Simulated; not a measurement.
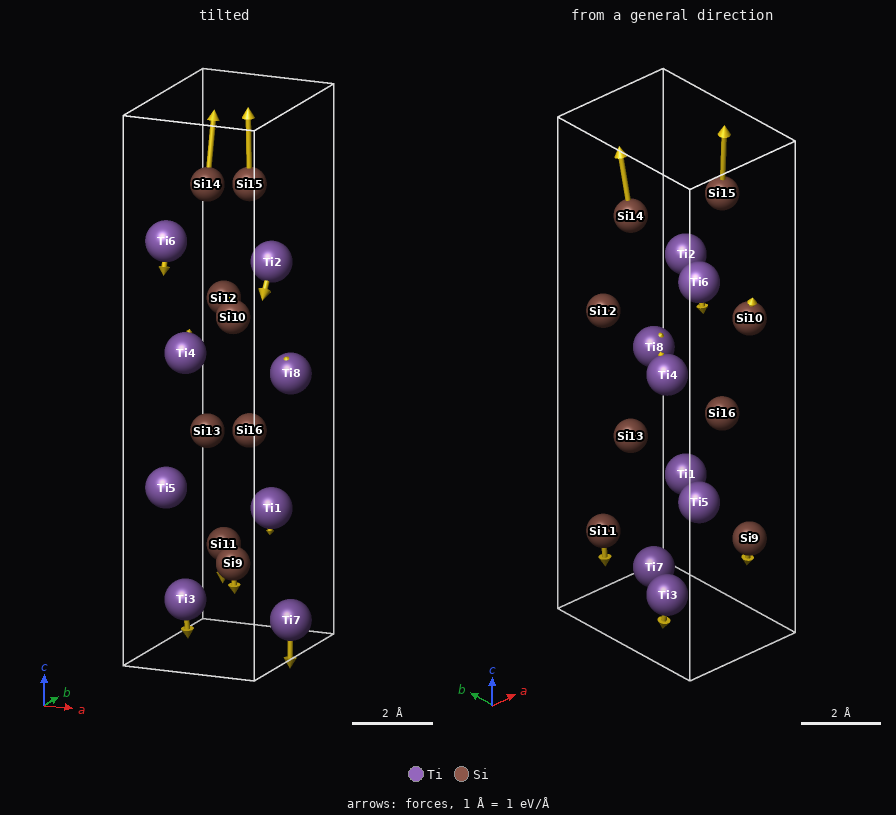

The crystal in a spheres-only representation, seen slightly off an axis and from a general direction. The box is the simulation cell; atoms on or close to its faces, edges and corners are drawn wherever they repeat. The arrows are the computed forces on the atoms.

System: TiSi. All computed values are from the program, DFT PBEsol, scalar-relativistic, plane waves, PAW. Settings: plane waves up to 420 eV, an 11×8×3 mesh of k-points, Gaussian smearing of 0.15 eV, no spin polarisation.

**Would an optimiser stop at this geometry?**

No. The atoms still feel forces of up to about 1.6 eV/Å, far above a usual threshold of 0.01 to 0.03 eV/Å.

Origin of the cell: a structure listed in the Materials Project. The cell was then strained or its atoms displaced on purpose. The program was used for an electronic-structure calculation on it.

Run time: the PBEsol single point behind this (16 atoms in its input) took 34 s of wall time on 2 threads of AMD EPYC 9R45 (Zen 5), with a peak memory of 1.4 GiB. The host was shared, so the time is rough. The program was a development build.
